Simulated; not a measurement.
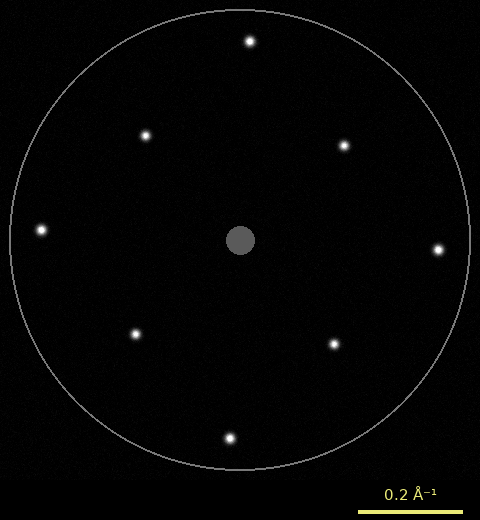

Simulated LEED pattern at 45 eV and normal incidence, from the upper face of a slab model. Spot positions follow from the surface net; brightness is a rough single-scattering estimate from the outer layers, good only for telling present from absent.

Q: Find the real-space surface cell from the pattern.

A: The spots form a square reciprocal net with shortest vectors 0.273 and 0.273 Å⁻¹ at 90.0°. The primitive real-space mesh has edges 3.67 and 3.67 Å at 90.0° (or its supplement) and area 13.5 Å².

The slab has composition CaHCl (12 atoms a cell, 13.8 Å thick). Structure: the end point of a relaxation in a fixed cell with DFT PBE+D3(BJ), scalar-relativistic, plane waves, PAW.

```
Cl Ca H
1.0
     3.66830    0.00000    0.00000
     0.00000    3.66830    0.00000
     0.00000    0.00000   52.91823
Cl Ca H
4 4 4
Direct
  0.00000 0.50000 0.36973
  0.50000 0.00000 0.46552
  0.50000 0.00000 0.53448
  0.00000 0.50000 0.63027
  0.50000 0.00000 0.39257
  0.00000 0.50000 0.44284
  0.00000 0.50000 0.55716
  0.50000 0.00000 0.60743
  0.00000 0.00000 0.41771
  0.50000 0.50000 0.41771
  0.50000 0.50000 0.58229
  0.00000 0.00000 0.58229
```

The PBE+D3(BJ) relaxation behind this (12 atoms in its input) needed 2.8 min (wall time) on 2 threads (processor not recorded). Command: `dft run input.yaml --threads 2 --pin off --max-ram 6144MiB --backend cpu --events-out ev --progress --plain --runs-dir out`. The program was a development build.
